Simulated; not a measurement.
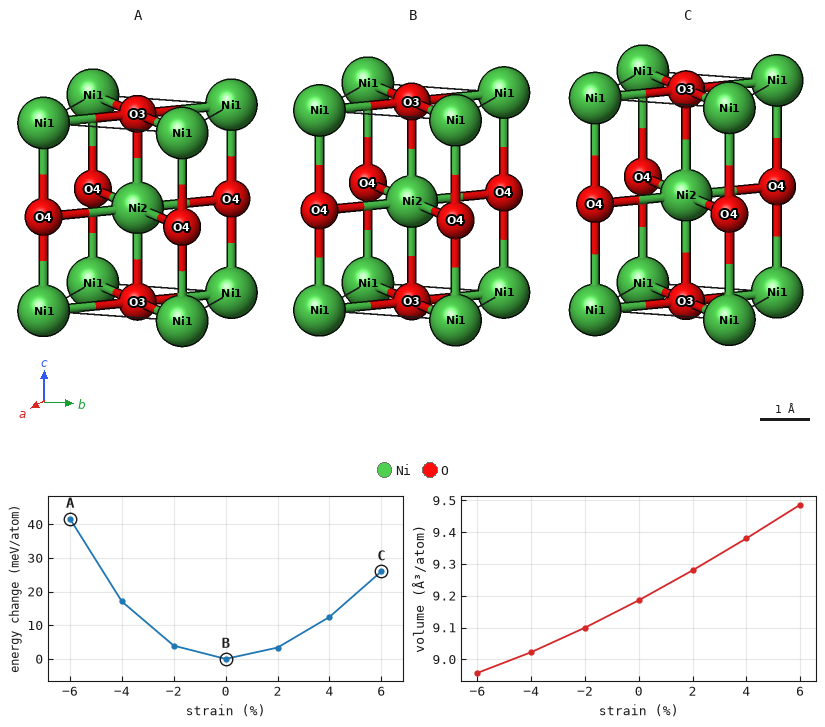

Members of a series of calculations on solid NiO (set up in Fm-3m), marked on the first curve. A ball-and-stick model of the cell of the calculation, seen slightly off an axis.

Method: DFT r2SCAN, scalar-relativistic, plane waves, PAW. (plane-wave cutoff 500 eV; k-point mesh 10 × 10 × 8; occupations gaussian; smearing width 0.02 eV; collinear spin)

### Which kind of strain is it, and how does the structure respond?

Uniaxial strain along c; a, b and atoms relaxed. A (strain −6.0 %): energy change 41.7 meV/atom, volume 8.96 Å³ per atom. B (strain 0.0 %): energy change 0.0 meV/atom, volume 9.19 Å³ per atom. C (strain 6.0 %): energy change 26.0 meV/atom, volume 9.49 Å³ per atom. The rest compares A with C. The drawn cell changes as follows: a = b 3.017 → 2.923 Å (−3.1 %), c 3.937 → 4.440 Å (+12.8 %); the volume changes by +5.9 %. Some distances before and after: Ni–O 1.969 → 2.220 Å, Ni–O 2.133 → 2.067 Å.

Cost: 7 of the runs behind this (inputs of 4 atoms) took 1.7 to 2.7 min of wall time each (median 2.4 min), on one thread of Intel Xeon Platinum 8259CL (Skylake/Cascade Lake) or virtual AMD Turin (Zen 5). The hosts were shared with other jobs. The program was a development build.
